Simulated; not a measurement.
# Li₂CaGeO₄: what the fields show

```yaml
crystal:
  lattice:
    - [5.18793, 0.00000, 0.00000]
    - [0.00000, 5.18793, 0.00000]
    - [0.00000, 0.00000, 6.65520]
  atoms:
    - { symbol: O, position: [0.19900, 0.19900, 0.14900] }
    - { symbol: O, position: [0.69900, 0.69900, 0.64900] }
    - { symbol: O, position: [0.69900, 0.30100, 0.35100] }
    - { symbol: O, position: [0.19900, 0.80100, 0.85100] }
    - { symbol: O, position: [0.30100, 0.30100, 0.64900] }
    - { symbol: O, position: [0.80100, 0.80100, 0.14900] }
    - { symbol: O, position: [0.30100, 0.69900, 0.35100] }
    - { symbol: O, position: [0.80100, 0.19900, 0.85100] }
    - { symbol: Ca, position: [0.00000, 0.00000, 0.50000] }
    - { symbol: Ca, position: [0.50000, 0.50000, 0.00000] }
    - { symbol: Ge, position: [0.00000, 0.00000, 0.00000] }
    - { symbol: Ge, position: [0.50000, 0.50000, 0.50000] }
    - { symbol: Li, position: [0.00000, 0.50000, 0.25000] }
    - { symbol: Li, position: [0.50000, 0.00000, 0.75000] }
    - { symbol: Li, position: [0.50000, 0.00000, 0.25000] }
    - { symbol: Li, position: [0.00000, 0.50000, 0.75000] }
```

Space group I-42m; not relaxed (largest force 0.6 eV/Å).

These are results of DFT, PAW plane waves, PBE, not measurements.

In a PAW calculation such maps are meaningful between the atoms, not at the nuclei.

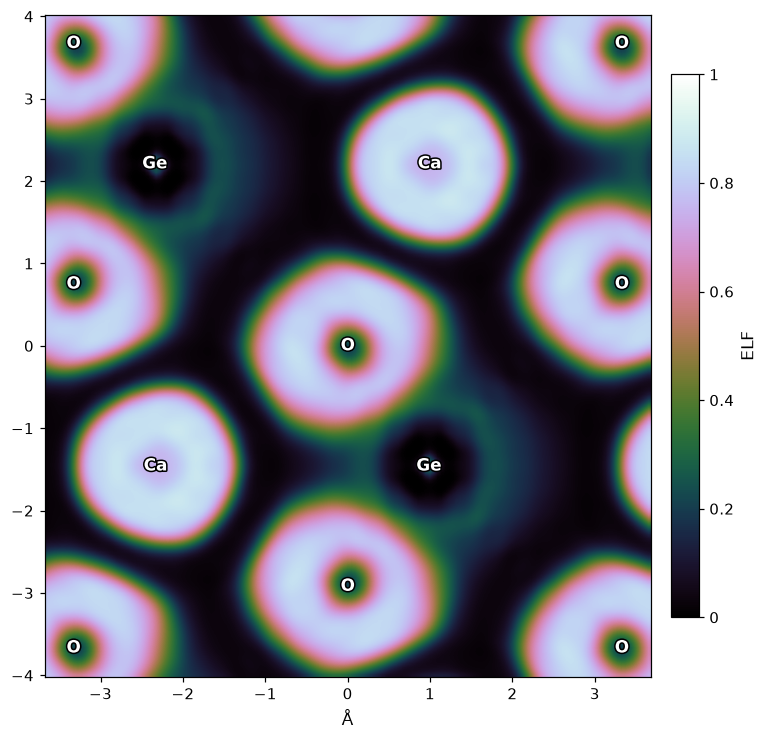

Figure 1. ELF on the (110) plane of the conventional cell.

### What does the map show?

The section cuts through O, Ca and Ge sites. Ge–O (1.76 Å): the ELF peaks at about 0.80 in the valence shell of O, 0.6 Å from its nucleus, and is about 0.55 at the midpoint. Ca–O (2.42 Å): the ELF peaks at about 0.85 in the valence shell of O, 0.7 Å from its nucleus, and is about 0.05 at the midpoint: a closed-shell, largely ionic contact. Ca–O (2.75 Å): the ELF is about 0.05 at the midpoint; an ionic contact with no shared pair. The features right at Ca lie inside the PAW spheres, where the map follows smoothed inner orbitals and isn't to be read closely.

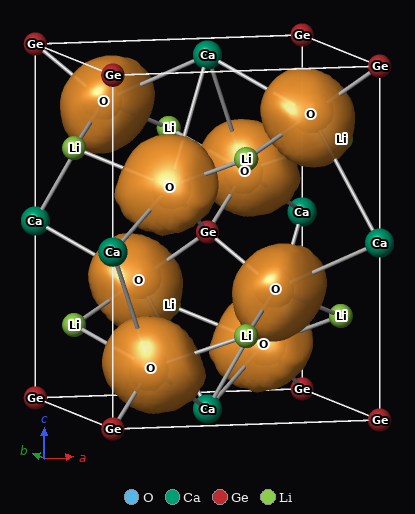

Figure 2. Isosurface of the electron localisation function at 0.7 (orange), seen slightly off an axis. Core shells are left out. Sticks mark near contacts.

### Where are the electrons localised?

At this value the surface marks out eight regions wrapped around O (the valence shell of each), counted in one cell of 16 atoms. Regions shared between cells count once. Profiles from the grid: Li–O (1.99 Å): the ELF peaks at about 0.85 in the valence shell of O, 0.6 Å from its nucleus, and falls to about 0 next to Li: a largely ionic contact.

### Metal or insulator at this level of theory?

It is gapped, with a Kohn–Sham gap of 4.3 eV at the computed k-points, an upper bound to the gap of this method.

### How much charge does the calculation move between the atoms?

Electrons move from Ca, Ge and Li towards O. Bader charges: O −1.41, Ca +1.57, Ge +2.30 and Li +0.88 e.

The run behind this (8 atoms in its input) took 57 s (wall time) on one thread (processor not recorded). The program was a development build.
